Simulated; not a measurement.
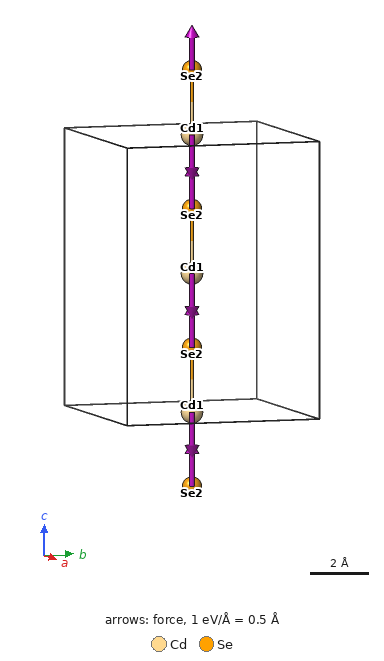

Starting geometry of a wire of composition CdSe with the computed forces as purple arrows. A ball-and-stick model of the 2 repeat of the cell, with the vacuum cut short, seen slightly off an axis.

Case: dimerised chain of atoms.

Level of theory: DFT PBE, scalar-relativistic, plane waves, PAW.

The input:
```yaml
crystal:
  lattice:
    - [9.0, 0.0, 0.0]
    - [0.0, 9.3, 0.0]
    - [0.0, 0.0, 4.829950474]
  atoms:
    - { symbol: Cd, position: [0.5, 0.5, 0.0], spin: 0.5 }
    - { symbol: Se, position: [0.5, 0.5, 0.465], spin: 0.5 }
basis:
  ecutwfc: 420
kpoints:
  mp_grid: { grid: [1, 1, 14] }
hamiltonian:
  xc: pbe
scf:
  occupations: { method: gaussian, width: 0.05 }
output:
  forces: true
  stress: true
  eigenvalues: true
  populations: true
  write_density: true
  write_potential: true
  elf: true
  volumetric_format: npy
magnetization:
  spin_polarized: true
relax:
  adjacent_minimum: "off"
  f_tol: 0.01
  max_steps: 45
  cell: { fix: [a, b, alpha, beta, gamma], stress_tol: 0.03 }
```

Launched with:
```bash
dft run input.yaml --threads 2 --pin off --max-ram 5120MiB --backend cpu --events-out ev --progress --plain --runs-dir out
```

Is this structure relaxed? If not, where do the atoms go?

Answer. It isn't relaxed: the largest force vector, on Cd atoms, is 3.18 eV/Å. The atoms end up moving mostly along the starting forces (cosine between the two patterns 1.00). The largest moves relative to the structure's centre, 0.084 Å, are those of Cd1 and Se2. Largest moves by element: Se 0.084 Å, Cd 0.084 Å. Along the periodic axis the drawn cell goes c 9.660 → 9.608 Å (−0.5 %). Among the contacts that change: Cd1–Se2 2.584 → 2.402 Å, Cd1–Se2 (another image) 2.246 → 2.402 Å. After 3 accepted moves (4 points after the start) the energy has fallen by 0.260 eV per cell of the calculation. The largest force component goes from 3.2 to 0.0011 eV/Å. The SCF was repeated once at an unchanged geometry on a basis and grid sized afresh for the cell, which shifted the energy by 0.1 meV per cell of the calculation at most. The program noted that the starting moments weren't kept. The run took 60 s on 2 threads of Arm Neoverse V1 (shared host), peak memory 0.63 GiB.
